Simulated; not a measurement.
# Al$_{2}$O$_{3}$: a failed or faulty run and its cure

System: Al$_{2}$O$_{3}$ (5 atoms in the cell).
Method of run A: DFT, PBEsol, plane waves, PAW.

The structure derives from a Materials Project entry. Text and figures count atoms from 1; the logs count them from 0 in places.

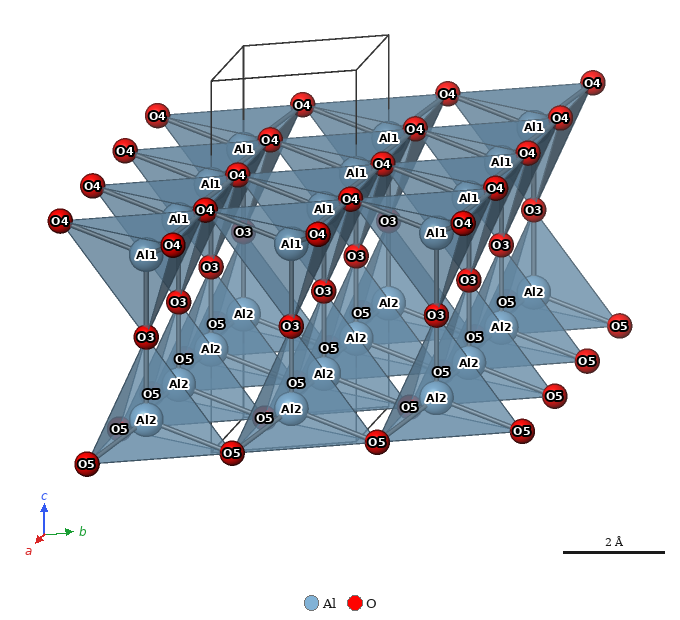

**Figure 1.** The structure as given in the input (polyhedral view of the cell of the calculation, repeated 3 × 2 × 1, seen slightly off an axis; polyhedra are completed across the faces of the cell; atoms are numbered from 1 in the order of the input).

**The input, run A**
```yaml
crystal:
  lattice:
    - [3.017482544, 0.0, 0.0]
    - [-1.508741272, 2.6132165386, 0.0]
    - [0.0, 0.0, 7.5746360022]
  atoms:
    - { symbol: Al, position: [0.0, 0.0, 0.722049] }
    - { symbol: Al, position: [0.0, 0.0, 0.277951] }
    - { symbol: O, position: [0.0, 0.0, 0.5] }
    - { symbol: O, position: [0.6666666667, 0.3333333333, 0.800546] }
    - { symbol: O, position: [0.3333333333, 0.6666666667, 0.199454] }
hamiltonian:
  xc: pbesol
  pseudopotentials: { kind: paw }
kpoints:
  mp_grid: { grid: [10, 10, 4] }
scf:
  occupations: { method: fermi_dirac, width: 0.05 }
  mixing: { algorithm: anderson, beta: 1.5, ndim: 1, preconditioner: none }
  max_iter: 80
output:
  forces: true
  stress: true
  eigenvalues: true
relax:
  f_tol: 0.01
  max_steps: 40
  cell: { stress_tol: 0.05 }
```

Launched with:
```bash
dft run input.yaml --threads 2 --pin off --max-ram 5632MiB --backend cpu --events-out ev --progress --plain --runs-dir out
```

Hardware: 2 threads of Arm Neoverse V2, 24 GiB of memory available, shared host.

**Output (run A)**
```
Error: invalid value for `scf.mixing.beta`: must be finite and in (0, 1]; got 1.5
```

Diagnose this run and give a change of the input that cures it.

Answer. This input holds a deliberate fault: mixing far too strong (`scf.mixing`). Undamped mixing lets the charge slosh. The program refused the input: “invalid value for `scf.mixing.beta`: must be finite and in (0, 1]; got 1.5”

A run of the same system that converges differs from this input as follows (lines with − go, lines with + come):
```diff
-  mixing: { algorithm: anderson, beta: 1.5, ndim: 1, preconditioner: none }
-  max_iter: 80
```

**Output, shortened to warnings, some set-up lines, iterations and results (run B)**
```
Basis set: ecut = 420 eV, 1165 PW (Γ), exchange–correlation on 48×48×108 points (8 copies of the dense FFT grid, shifted against one another)
Symmetry: 12 space group operations
k-points: 50 of 400
Initial density: superposition of atomic densities (neutral atoms: chi_scale 0, normalization atom), corrected by the library's trained network
[...]
SCF iter   1: F=—  HF=-2737.867593 eV  |F-HF|=—  |Δ(HF+E_count)|=         —  Δρ=1.41e-2  dr2=1.01e-1  ethr=1.77e-3  ⟨swp⟩=6.0  Hψ=5018  notcnv=0
SCF iter   2: F=—  HF=-2737.844902 eV  |F-HF|=—  |Δ(HF+E_count)|=   2.27e-2  Δρ=7.03e-3  dr2=1.98e-2  ethr=4.21e-4  ⟨swp⟩=2.0  Hψ=1931  notcnv=0  defer=48
SCF iter   3: F=—  HF=-2737.839109 eV  |F-HF|=—  |Δ(HF+E_count)|=   5.79e-3  Δρ=8.77e-4  dr2=2.61e-4  ethr=8.23e-5  ⟨swp⟩=2.0  Hψ=1445  notcnv=0  defer=48
SCF iter   4: F=—  HF=-2737.839265 eV  |F-HF|=—  |Δ(HF+E_count)|=   1.56e-4  Δρ=5.05e-4  dr2=1.41e-4  ethr=1.09e-6  ⟨swp⟩=2.4  Hψ=1295  notcnv=0  defer=48
SCF iter   5: F=—  HF=-2737.839241 eV  |F-HF|=—  |Δ(HF+E_count)|=   2.34e-5  Δρ=1.17e-4  dr2=3.84e-6  ethr=5.89e-7  ⟨swp⟩=2.2  Hψ=1283  notcnv=0  defer=48
[... 122 lines ...]
SCF iter   4: F=—  HF=-2737.862610 eV  |F-HF|=—  |Δ(HF+E_count)|=   2.15e-6  Δρ=3.24e-6  dr2=3.96e-9  ethr=8.77e-11  ⟨swp⟩=2.0  Hψ=1350  notcnv=0
SCF iter   5: F=—  HF=-2737.862610 eV  |F-HF|=—  |Δ(HF+E_count)|=   3.33e-8  Δρ=7.23e-7  dr2=2.05e-10  ethr=1.65e-11  ⟨swp⟩=2.1  Hψ=1274  notcnv=0
SCF iter   6: F=-2737.862610 eV  HF=-2737.862610 eV  |F-HF|=6.20e-10  |Δ(HF+E_count)|=  3.27e-10  Δρ=3.45e-7  dr2=1.72e-11  ethr=1.00e-12  ⟨swp⟩=4.8  Hψ=2936  notcnv=0
SCF 16 converged in 6 iterations: F = -2737.862610 eV  dr2 = 1.72e-11
relax step  16: F+E_penalty+E_count = -2737.86260960 eV  Δ(F+E_penalty+E_count) = -9.628e-4 eV  max|allowed force component| = 8.499e-4 eV/Å  Δτ_max = 0.0000 Å  P = +0.019 …
basis re-selected at this cell: Δ(F+E_penalty+E_count) = -9.628e-4 eV, ΔP = +0.007 GPa vs the last step (what re-selecting the basis moved, of the pressure what is left beyond the Pulay correction that the steps carried, after the strain that the cell walked since its last selection, with what the …
SCF converged after 6 iterations
Free energy (F): -2737.862610 eV
Harris-Foulkes:  -2737.862610 eV  (|F-HF|=6.20e-10)
Internal energy: -2737.862610 eV  (E = F + TS)
E sigma→0 (E₀):  -2737.862610 eV
Fermi energy:    5.802200 eV
--- Per-component energies (eV) ---
  E_band       = -70.368210
  E_kinetic    = 581.762463
  E_local      = -1471.821896  (includes V_loc(G=0)·N_el)
  E_nonlocal   = 165.182079
  E_hartree    = 556.425796
  E_xc         = -299.502524
  E_vxc        = -341.460933  (∫ρ·V_xc dr)
  E_paw        = -1368.871127  (= ΣΔE_a)
  E_vpaw       = -116.889066  (= ΣTr[D̂ρ^β])
  E_aug_tail   = 0.007569  (compensation charges beyond the density's cutoff)
  E_ewald      = -901.189112
  E_core_change = 0.144142  (= ΣΔE_core)
  E_smearing   = -0.000000  (= −TS)
  E_closure    = -0.000000  (closes the sum)
  Σ components = -2737.862610   (vs F -2737.862610, Δ=0.00e0)
--- Forces (eV/Å), atoms counted from 1 ---
  atom   1  Al     0.00000000     0.00000000     0.00066933
  atom   2  Al     0.00000000    -0.00000000    -0.00066933
  atom   3  O     -0.00000000     0.00000000     0.00000000
  atom   4  O     -0.00000000    -0.00000000     0.00084990
  atom   5  O      0.00000000     0.00000000    -0.00084990
  max |Σ_I F_I| component: 3.70e-17 eV/Å
--- Stress (GPa, compression-positive) ---
        0.004340       0.000000       0.000000
        0.000000       0.004340      -0.000000
        0.000000      -0.000000       0.049432
  P = ⅓ Tr σ = 0.0194 GPa (0.194 kbar)
--- Relaxed structure (11 steps of the walk, 11 accepted, 5 SCFs on fresh bases) ---
  F+E_penalty+E_count = -2737.86260960 eV   max|allowed force component| = 8.499e-4 eV/Å   (the final SCF, on the basis selected at the relaxed cell)
  cell:  # Å, volume = 61.6617 Å³
    - [2.9884966597913976, 7.874557939786424e-32, 1.658837497596883e-17]
    - [-1.4942483298956988, 2.5881140265042917, -8.294187487984423e-18]
    - [4.16409707357991e-17, 3.987845856955711e-32, 7.972216689329224]
  atoms:
[...]
```

**The two runs side by side**

| quantity | run A | run B |
| --- | --- | --- |
| outcome | refused | converged |
| free energy per atom (eV) | – | −547.5725 |
| gap on the mesh (eV) | – | 2.40 |
| pressure (GPa) | – | 0.02 |
| volume per atom (Å³) | – | 12.33 |
| largest force (eV/Å) | – | 0.001 |
| SCF iterations | – | 100 |
| irreducible k-points | – | 50 |
